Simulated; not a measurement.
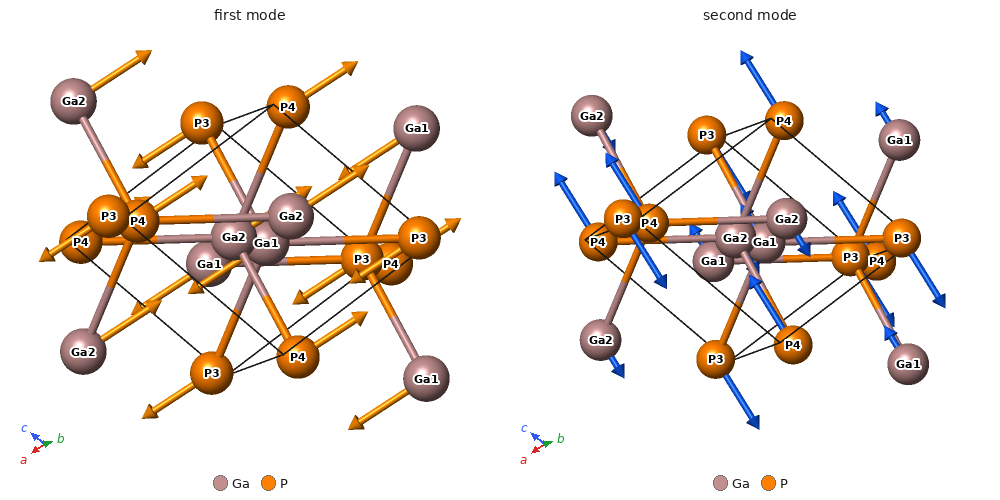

The system is GaP (R-3m, No. 166; 4 atoms in the cell); the picture shows the reference structure; its two panels give the patterns of the first and the second mode as arrows. The energy is mapped over two normal modes frozen in (zone-centre modes of the 4-atom cell of this scan). First axis: amplitude of mode 4 (69 cm⁻¹), largest displacement. Second axis: amplitude of mode 11 (365 cm⁻¹), largest displacement. Nothing is relaxed (the cell and all other modes fixed). Grid: 5 × 5 points; 15 points were computed and 10 follow by symmetry. Points are written as (first, second). Energies are in eV per cell, from the lowest grid point. The band gap closes in part of the range. All numbers below come from DFT PBEsol, scalar-relativistic, plane waves, PAW. Settings: cutoff 420 eV, k-mesh 9×9×9, gaussian smearing 0.05 eV, no spin polarisation.

Its coordinates:

```
CELL_PARAMETERS angstrom
1.91482 1.10552 6.35863
-1.91482 1.10552 6.35863
0.00000 -2.21104 6.35863
ATOMIC_POSITIONS crystal
Ga 0.43580 0.43580 0.43580
Ga 0.56420 0.56420 0.56420
P 0.05780 0.05780 0.05780
P 0.94220 0.94220 0.94220
```

Range: amplitude of mode 4 (69 cm⁻¹), largest displacement from −0.30 to 0.30 Å; amplitude of mode 11 (365 cm⁻¹), largest displacement from −0.121 to 0.121 Å.

> What will the energy surface look like?

The lowest grid point is at (0.00 Å, 0.000 Å). It is the only kind of minimum in the scanned range. The highest grid point, (−0.30 Å, 0.121 Å), lies 0.512 eV above the lowest.

```tsv
second ↓, first →	−0.30	−0.15	0.00	0.15	0.30
0.121	0.512	0.378	0.339	0.378	0.512
0.060	0.253	0.119	0.080	0.119	0.253
0.000	0.173	0.039	0.000	0.039	0.173
−0.060	0.244	0.110	0.070	0.110	0.244
−0.121	0.434	0.298	0.257	0.298	0.434
```

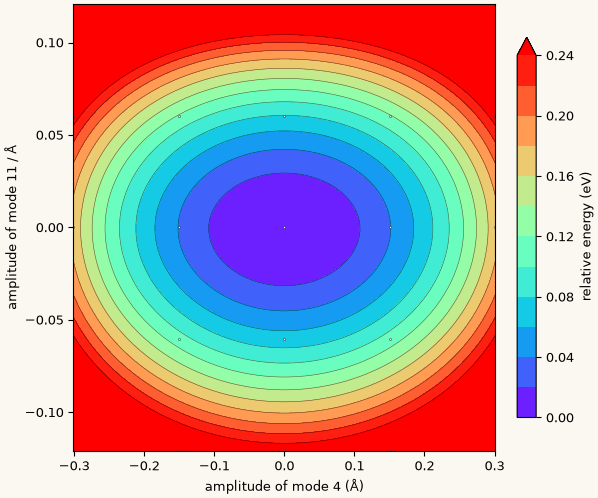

The picture shows filled contours, dots at the grid points, one colour for all values above the top of the scale. Between grid points the surface is interpolated.

Time for the 15 points that were run: 17 min on 1 thread of Arm Neoverse N1, on a shared host.

PAW datasets: the set soft_1.
